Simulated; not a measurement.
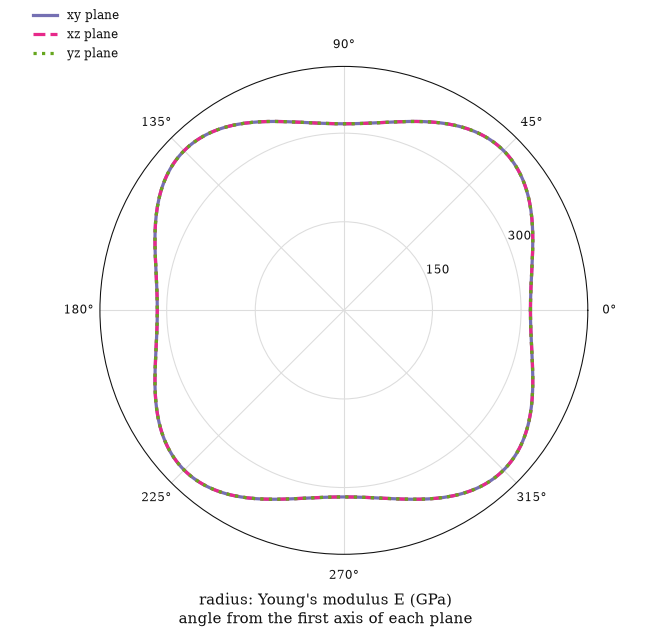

The picture above shows the Young's modulus as a function of direction in the xy, xz and yz planes for BP, space group F-43m (No. 216).

The given structure:
```yaml
crystal:
  lattice:
    - [0.00000, 2.26005, 2.26005]
    - [2.26005, 0.00000, 2.26005]
    - [2.26005, 2.26005, 0.00000]
  atoms:
    - { symbol: B, position: [0.00000, 0.00000, 0.00000] }
    - { symbol: P, position: [0.75000, 0.75000, 0.75000] }
```

Method: plane-wave density functional theory, PAW datasets, Gaussian smearing 0.05 eV: elastic constants from the stress of strained cells with relaxed atoms, Voigt order in the Cartesian frame of the cell vectors, engineering shear strains. Level: PBEsol, no spin polarisation.

- PAW set: soft_2
- wave cutoff: 420 eV
- k mesh: 12×12×12

This calculation gives: bulk modulus 169.6 GPa, shear modulus 163.4 GPa, least Young's modulus over all directions 315.9 GPa and largest 411.3 GPa.

Now B is replaced by Ga on all its sites, which gives GaP in the same structure (cell of 20.11 Å³/atom against 11.54). The second calculation uses k mesh 10×10×10. What happens?

The bulk modulus falls from 169.6 to 85.0 GPa (−50 %), the shear modulus falls from 163.4 to 53.1 GPa (−68 %), the least Young's modulus over all directions falls from 315.9 to 97.5 GPa (−69 %) and the largest falls from 411.3 to 159.9 GPa (−61 %).

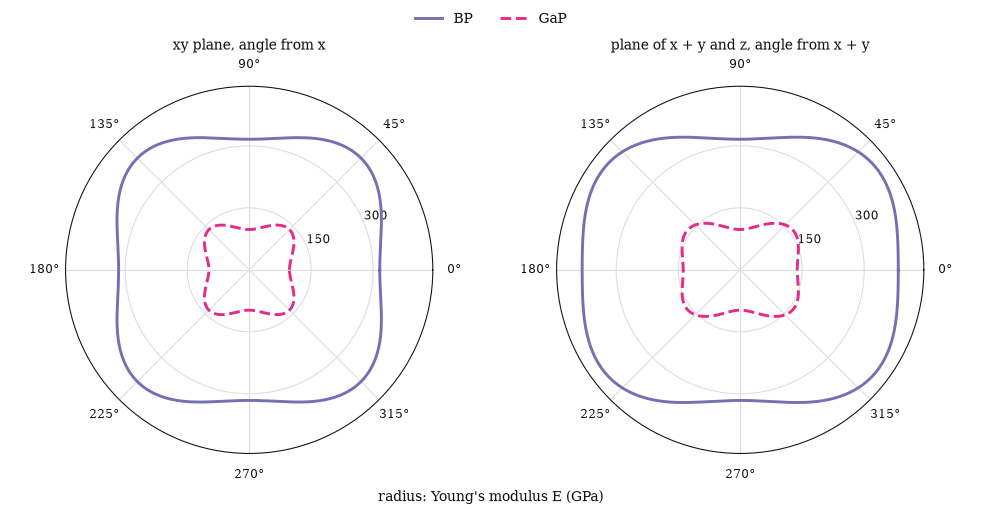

The two results together.

Timing: of two timed runs behind this (PBEsol elastic-constant; inputs of 2 atoms), the shorter took 13 s of wall time and the longer 32 s, on 4 threads (processor not recorded). The program was a development build.
